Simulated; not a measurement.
LiTi$_{2}$O$_{4}$, 56 atoms, a = 8.40 Å, b = 8.40 Å, c = 8.40 Å, α = 90.00°, β = 90.00°, γ = 90.00°.

Space group Fd-3m; a cell that goes back to a database of computed crystals (as listed there, or changed since), not necessarily the ambient phase; computed pressure about 3 GPa in this cell; computed without spin polarisation.

These are results of DFT, PBE, plane-wave PAW, default files, scalar-relativistic, frozen cores, not measurements.

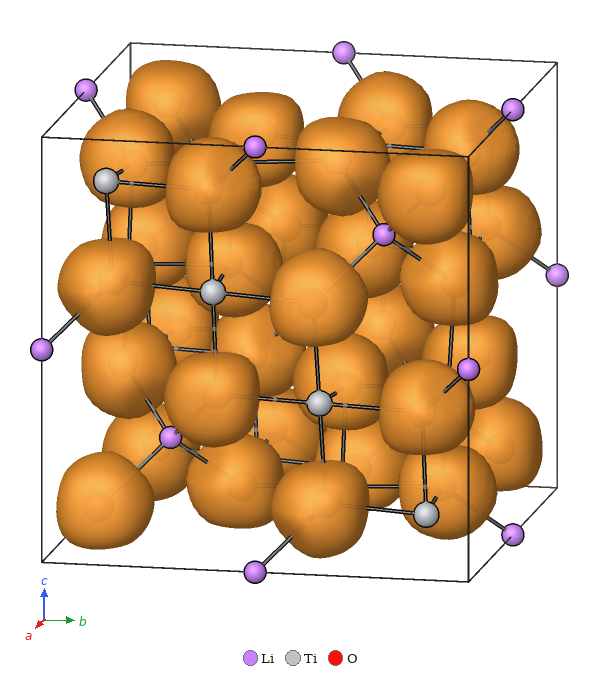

LiTi$_{2}$O$_{4}$. Isosurface of the electron localisation function at 0.6 (orange), seen slightly off an axis. Only the valence region is drawn (cores and ρ < 0.01 e/Å³ removed). Sticks mark near contacts.

In a PAW calculation such maps are meaningful between the atoms, not at the nuclei.

> Where are the electrons localised?

The ELF exceeds this value in 32 regions wrapped around O (the valence shell of each), counted in one cell of 56 atoms. Regions shared between cells count once. Along the contacts the grid gives the following. Li–O (2.00 Å): the ELF peaks at about 0.85 in the valence shell of O, 0.6 Å from its nucleus, and is about 0.55 at the midpoint. Ti–O (2.00 Å): the ELF peaks at about 0.80 in the valence shell of O, 0.6 Å from its nucleus, and is about 0.20 at the midpoint: no shared electron pair shows on this line.

Run time: the run behind this (14 atoms in its input) took 9.1 s (wall time) on one thread of Intel Xeon 6975P-C (Granite Rapids), with a peak memory of 0.51 GiB. Launch command: `dft run input.yaml --threads 1 --pin off --max-ram 3072MiB --backend cpu --events-out ev --progress --plain --runs-dir out`. The host was shared with other jobs. The program was a development build.
